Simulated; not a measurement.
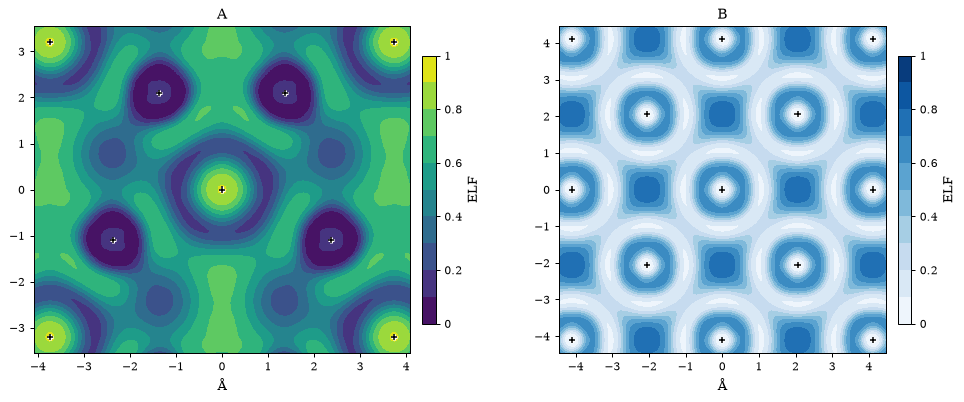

The ELF of 2 systems, each on a plane through atoms (crosses mark nuclei in the plane).

Theory: DFT r2SCAN, scalar-relativistic, plane waves, PAW.

System 1: MnAl₆, the (001) plane of the conventional cell. Space group Cmcm; a cell that goes back to a database of computed crystals (as listed there, or changed since), not necessarily the ambient phase; the program warned that this state isn't the lowest known; spin-polarised.

System 2: Ti, the (100) plane of the conventional cell. Space group Fm-3m; computed without spin polarisation.

```
Ti
1.0
     4.11030    0.00000    0.00000
     0.00000    4.11030    0.00000
     0.00000    0.00000    4.11030
Ti
4
Direct
  0.00000 0.50000 0.50000
  0.50000 0.00000 0.50000
  0.50000 0.50000 0.00000
  0.00000 0.00000 0.00000
```

Question: Which map belongs to which system?

Answer: Panel A is system 1, MnAl₆: the plane holds Mn and Al. Mn–Al (2.51 Å): the ELF is about 0.50 at the midpoint. Panel B is system 2, Ti: the plane holds Ti. Ti–Ti (2.91 Å): the ELF is about 0.25 at the midpoint: no localised pair shows between them.

Run times: of two timed runs behind this, the shorter took 28 s of wall time and the longer 2 min, on 1 to 4 threads of Intel Xeon Platinum 8259CL (Skylake/Cascade Lake) or Intel Xeon Platinum 8375C (Ice Lake). Of these: r2SCAN cell relaxation, 28 s on one thread. The hosts were shared, and the program was a development build.
